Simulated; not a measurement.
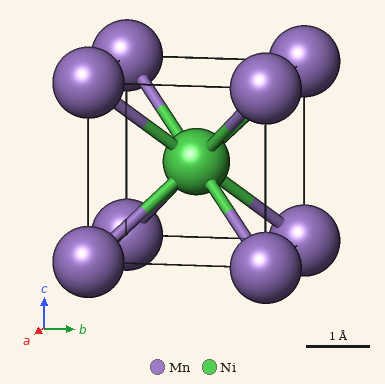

This ball-and-stick model is shown slightly off an axis. The edges of the conventional unit cell are marked. Cell: a = 2.92 Å, b = 2.92 Å, c = 2.92 Å, α = 90.00°, β = 90.00°, γ = 90.00°.

The starting point was a structure as deposited in the Crystallography Open Database. Earlier steps of the study may have refined or changed the cell and positions. It was run through an electronic-structure code as a DFT input.

**Give a description of the structure.**

It has the composition MnNi. It is primitive cubic, space group Pm-3m (No. 221). The structure is of the kind named caesium chloride (CsCl, B2) type. In the cell are 1 Mn, 1 Ni, which makes 1 formula unit. Mn bonds to eight Ni in a cubic arrangement at about 2.5 Å. The Ni atoms are each bonded to eight Mn in a cubic arrangement at about 2.5 Å. Not all metal-metal contacts are counted. The bonds build a three-dimensional framework.

Electronic-structure method: DFT PBEsol, scalar-relativistic, plane waves, PAW. Parameters: an energy cutoff of 420 eV, k-mesh 14×14×14, Gaussian smearing of 0.1 eV, collinear spins.

**Which atoms carry magnetic moments in this run, and how do they order?**

The state reached is ferromagnetic. Sizes: Mn 3.4 μB and Ni 0.8 μB; net moment 4.4 μB in the run's cell of 2 atoms.

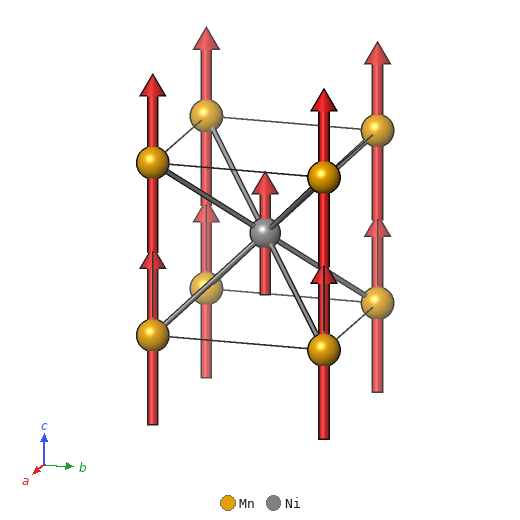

Site moments above 0.25 μB as arrows, small induced ones on non-metal atoms left out (red along the largest or up, blue against, purple across). The run's cell of 2 atoms is drawn.

**Is it conducting or gapped at this level?**

A metal: bands cross the Fermi level.

**State the Bader charges by element.**

Mn +0.49 e; Ni -0.49 e.

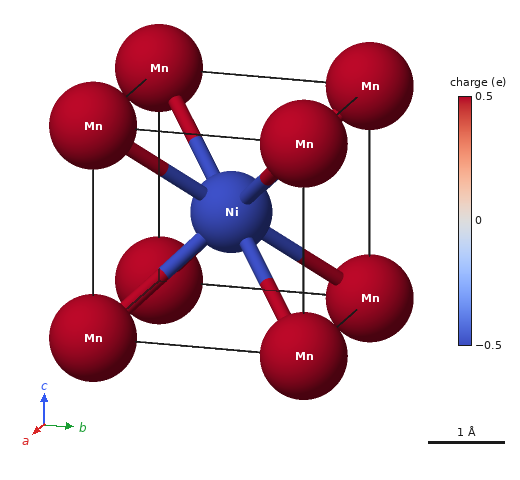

The atoms coloured by those charges. The run's cell of 2 atoms is drawn.

**Is the structure relaxed at this level of theory?**

No. All forces vanish to within 0.01 eV/Å. The pressure is -8.0 GPa, so the cell would contract.

The PBEsol single point behind this (2 atoms in its input) took 36 s (wall time) on one thread (processor not recorded). The program was a development build.
